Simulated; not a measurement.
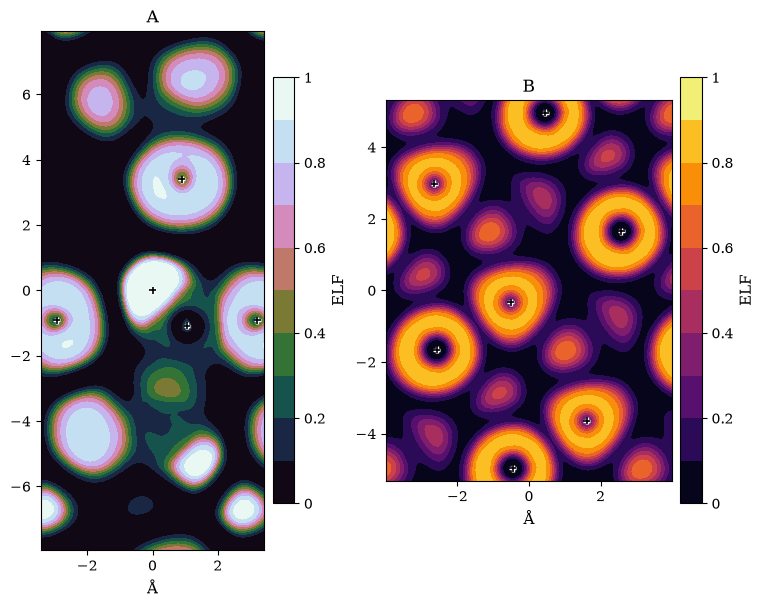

The ELF of 2 systems, each on a plane through atoms (crosses mark nuclei in the plane).

Theory: DFT, PBE with spin-orbit coupling, plane waves, PAW.

System 1: La₂O₃, the (011) plane of the calculation cell. Space group P-3m1; a structure from a database of computed crystals, not necessarily the ambient phase; started from the database structure prototype, which need not be the ambient phase.

```
La O
1.0
     7.00693   -1.96784   -0.18950
     7.00693    1.96784   -0.18950
    -1.79863    0.00000    8.98625
La O
6 9
Direct
  0.30686 0.30686 0.85985
  0.64019 0.64019 0.52651
  0.69314 0.69314 0.14015
  0.02648 0.02648 0.80681
  0.35981 0.35981 0.47349
  0.97352 0.97352 0.19319
  0.15982 0.15982 0.67351
  0.16665 0.16665 0.33332
  0.50686 0.50686 0.65982
  0.17352 0.17352 0.99315
  0.82648 0.82648 0.00685
  0.84018 0.84018 0.32649
  0.49314 0.49314 0.34018
  0.83335 0.83335 0.66668
  0.50000 0.50000 0.00000
```

System 2: GaHCl₂, the (011) plane of the conventional cell. Space group C2/c; a structure from a database of computed crystals, not necessarily the ambient phase; started from the database structure prototype, which need not be the ambient phase; computed pressure about 2 GPa in this cell.

Match each panel to its system.

Panel A is system 2, GaHCl₂: the plane holds Ga, H and Cl. Ga–H (1.52 Å): the ELF climbs to about 1 towards the hydrogen. Panel B is system 1, La₂O₃: the plane holds La and O. La–O (2.45 Å): the ELF is about 0.25 at the midpoint (a largely ionic contact).

Run times: of two timed runs behind this (inputs of 15 to 16 atoms), the shorter took 18 s of wall time and the longer 36 s, on one NVIDIA H100 GPU, with 2 threads of AMD EPYC 7R13 (Zen 3). The hosts were shared, so the times are rough. The program was a development build.
